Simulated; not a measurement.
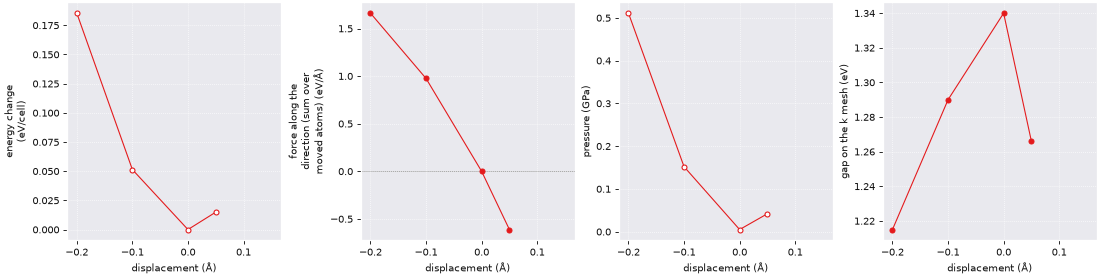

The figure shows the energy change, force along the direction (sum over moved atoms), pressure and gap on the k mesh against displacement for AlGaAs₂, space group R3m (No. 160).

Starting cell:
```yaml
crystal:
  lattice:
    - [2.00591, 1.15811, 6.55025]
    - [-2.00591, 1.15811, 6.55025]
    - [0.00000, -2.31622, 6.55025]
  atoms:
    - { symbol: Al, position: [0.99970, 0.99970, 0.99970] }
    - { symbol: Ga, position: [0.50021, 0.50021, 0.50021] }
    - { symbol: As, position: [0.12486, 0.12486, 0.12486] }
    - { symbol: As, position: [0.62523, 0.62523, 0.62523] }
```

Method: all atoms of one element of a crystal moved along a line, all else fixed, by plane-wave density functional theory with PAW datasets, free energies less that of the undisturbed cell, pressure positive in compression; scalar-relativistic. Level: r2SCAN, no spin polarisation.

- wave cutoff: 500 eV
- k mesh: 12×12×12
- occupations: Gaussian
- smearing width: 0.05 eV
- k shift: (0, 0, 0) (mesh steps)
- start: relaxed
- moved element: Al
- direction: (0, 0, 1) (Cartesian unit vector)

The point at displacement 0.15 Å is left out of the plot. What does the calculation give there?

```csv
displacement (Å),energy change (eV/cell),force along the direction (sum over moved atoms) (eV/Å),pressure (GPa),gap on the k mesh (eV)
0.15,0.1483,-2.12,0.414,1.031
```

Cost: 5 of the runs behind this (r2SCAN single point; inputs of 4 atoms) needed 68 to 76 s of wall time each (median 71 s), on one thread of Intel Xeon at 2.7 GHz. Launch command: `dft run input.yaml --threads 1 --pin off --max-ram 2560MiB --backend cpu --events-out ev --progress --plain --runs-dir out`. The hosts were shared, and the program was a development build.
